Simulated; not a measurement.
## Energy of TiAl along a shift of atoms along one path

System: TiAl (8 atoms in the cell).
Method: DFT PBEsol, scalar-relativistic, plane waves, PAW, no spin polarisation.

The 5 runs differ only in the geometry, by a shift of atoms along one path in a fixed cell. The shift s is measured from run 3: Al5 moves along the Cartesian direction (0.58, −0.58, −0.58). The structure derives from a Materials Project entry.

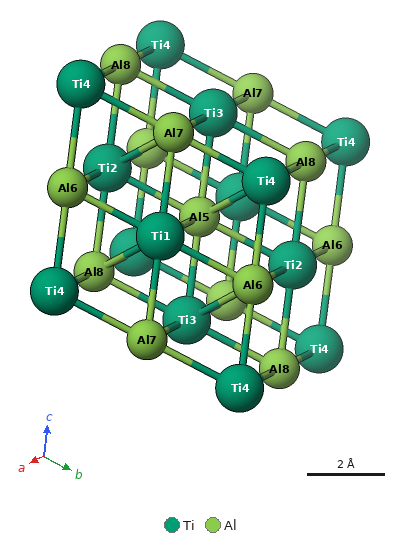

Figure 1. The structure of run 3 (ball-and-stick view of the cell of the calculation, seen slightly off an axis; atoms are numbered from 1 in the order of the input).

## Input of run 3
```yaml
crystal:
  lattice:
    - [-3.1564740774, 3.1564740774, 3.1564740774]
    - [3.1564740774, -3.1564740774, 3.1564740774]
    - [3.1564740774, 3.1564740774, -3.1564740774]
  atoms:
    - { symbol: Ti, position: [0.0, 0.5, 0.5] }
    - { symbol: Ti, position: [0.5, 0.0, 0.5] }
    - { symbol: Ti, position: [0.5, 0.5, 0.0] }
    - { symbol: Ti, position: [0.0, 0.0, 0.0] }
    - { symbol: Al, position: [0.5073163949, 0.5, 0.5] }
    - { symbol: Al, position: [0.0, 0.0, 0.5] }
    - { symbol: Al, position: [0.0, 0.5, 0.0] }
    - { symbol: Al, position: [0.5, 0.0, 0.0] }
basis:
  ecutwfc: 420
kpoints:
  mp_grid: { grid: [14, 14, 14] }
hamiltonian:
  xc: pbesol
scf:
  occupations: { method: gaussian, width: 0.15 }
output:
  forces: true
  stress: true
  eigenvalues: true
```

Command:
```bash
dft run input.yaml --threads 1 --pin off --max-ram 2560MiB --backend cpu --events-out ev --progress --plain --runs-dir out
```

Run 4 differs from it as follows:
```diff
-    - { symbol: Al, position: [0.5073163949, 0.5, 0.5] }
+    - { symbol: Al, position: [0.4853672102, 0.5, 0.5] }
```

## Results, with one run withheld

| run | shift s of Al5 (Å) | free energy per atom, from the lowest run given (meV) | pressure (GPa) | force along the path (eV/Å) |
| --- | --- | --- | --- | --- |
| 1 | −0.1600 | 17.50 | 0.48 | 1.491 |
| 2 | −0.0800 | 5.75 | 0.18 | 0.869 |
| 3 | 0.0000 | 0.00 | 0.03 | 0.285 |
| 4 | 0.1200 | ? | ? | ? |
| 5 | 0.2000 | 10.85 | 0.31 | −1.173 |

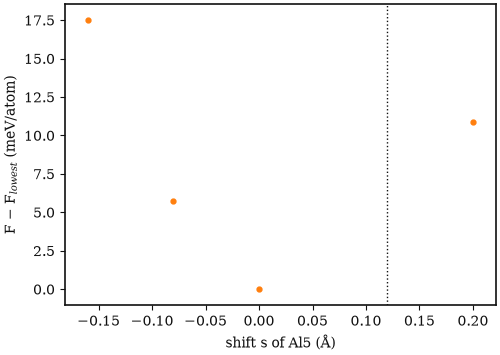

Figure 2. Free energy per atom of the runs given; the dotted line marks run 4.

Estimate the energy of run 4 from the others.

A quadratic polynomial in the coordinate, fitted to the 4 runs given, misses them by at most 0.06 meV per atom. With x = s + 0.0100, it reads F = 0.37302 − 45.724 x + 455.42 x² (meV per atom). At run 4 it gives 2.13 meV per atom, and the run itself gives 2.15. The slope of the fit gives a force −dF/ds of −0.581 eV/Å along the path (summed over the atoms that move), and the printed forces give −0.574 eV/Å. The fit has its minimum at s = 0.0402 Å.

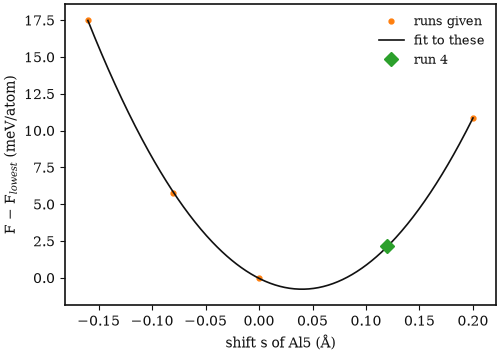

Figure 3. The fit and the withheld run.

## Output, shortened to warnings, some set-up lines, iterations and results (run 4)
```
Basis set: ecut = 420 eV, 2491 PW (Γ), exchange–correlation on 80×80×80 points (8 copies of the dense FFT grid, shifted against one another)
Symmetry: 6 space group operations
k-points: 288 of 2744 (time reversal used)
Initial density: superposition of atomic densities (neutral atoms: chi_scale 0, normalization atom), corrected by the library's trained network
[...]
SCF iter   1: F=—  HF=-11995.984833 eV  |F-HF|=—  |Δ(HF+E_count)|=         —  Δρ=5.18e-3  dr2=5.31e-2  ethr=1.77e-3  ⟨swp⟩=5.5  Hψ=44286  notcnv=0
SCF iter   2: F=—  HF=-11995.973878 eV  |F-HF|=—  |Δ(HF+E_count)|=   1.10e-2  Δρ=2.78e-3  dr2=1.22e-2  ethr=8.85e-5  ⟨swp⟩=2.0  Hψ=14707  notcnv=0
SCF iter   3: F=—  HF=-11995.970311 eV  |F-HF|=—  |Δ(HF+E_count)|=   3.57e-3  Δρ=7.36e-4  dr2=1.30e-3  ethr=2.03e-5  ⟨swp⟩=2.2  Hψ=14666  notcnv=0
SCF iter   4: F=—  HF=-11995.969932 eV  |F-HF|=—  |Δ(HF+E_count)|=   3.78e-4  Δρ=2.26e-4  dr2=4.97e-5  ethr=2.17e-6  ⟨swp⟩=2.0  Hψ=15208  notcnv=0
SCF iter   5: F=—  HF=-11995.969918 eV  |F-HF|=—  |Δ(HF+E_count)|=   1.45e-5  Δρ=3.43e-5  dr2=1.55e-6  ethr=8.28e-8  ⟨swp⟩=2.2  Hψ=15813  notcnv=0
SCF iter   6: F=-11995.969917 eV  HF=-11995.969917 eV  |F-HF|=1.47e-8  |Δ(HF+E_count)|=   6.01e-7  Δρ=6.67e-6  dr2=4.08e-8  ethr=1.67e-10  ⟨swp⟩=4.9  Hψ=43192  notcnv=0
SCF 1 converged in 6 iterations: F = -11995.969917 eV  dr2 = 4.08e-8
SCF converged after 6 iterations
Free energy (F): -11995.969917 eV
Harris-Foulkes:  -11995.969917 eV  (|F-HF|=1.47e-8)
Internal energy: -11995.862501 eV  (E = F + TS)
E sigma→0 (E₀):  -11995.916209 eV
Entropy (-TS):   -0.107416 eV (-13.427 meV/atom)
Fermi energy:    11.637111 eV
--- Per-component energies (eV) ---
  E_band       = -633.047827
  E_kinetic    = 1189.120017
  E_local      = -4045.385464  (includes V_loc(G=0)·N_el)
  E_nonlocal   = 82.935594
  E_hartree    = 1723.690500
  E_xc         = -547.753208
  E_vxc        = -606.969124  (∫ρ·V_xc dr)
  E_paw        = -5911.824042  (= ΣΔE_a)
  E_vpaw       = -700.133017  (= ΣTr[D̂ρ^β])
  E_aug_tail   = 0.000437  (compensation charges beyond the density's cutoff)
  E_ewald      = -4487.280429
  E_core_change = 0.634093  (= ΣΔE_core)
  E_smearing   = -0.107416  (= −TS)
  E_closure    = 0.000000  (closes the sum)
  Σ components = -11995.969917   (vs F -11995.969917, Δ=0.00e0)
--- Forces (eV/Å), atoms counted from 1 ---
  atom   1  Ti     0.27494846    -0.27494846    -0.27494846
  atom   2  Ti     0.07593899    -0.07593899     0.11911920
  atom   3  Ti     0.07593899     0.11911920    -0.07593899
  atom   4  Ti    -0.11911920    -0.07593899    -0.07593899
  atom   5  Al    -0.33131663     0.33131663     0.33131663
  atom   6  Al     0.01635220    -0.01635220     0.00910189
  atom   7  Al     0.01635220     0.00910189    -0.01635220
  atom   8  Al    -0.00910189    -0.01635220    -0.01635220
  max |Σ_I F_I| component: 6.88e-6 eV/Å
--- Stress (GPa, compression-positive) ---
        0.084137      -0.043152      -0.043152
       -0.043152       0.084137       0.043152
       -0.043152       0.043152       0.084137
  P = ⅓ Tr σ = 0.0841 GPa (0.841 kbar)
```

Time and hardware: 5 timed runs behind this (PBEsol single point; inputs of 8 atoms) took 43 to 44 s of wall time each (median 43 s), on one thread of AMD EPYC 9R45 (Zen 5). The hosts were shared, so the times are rough. The program was a development build.
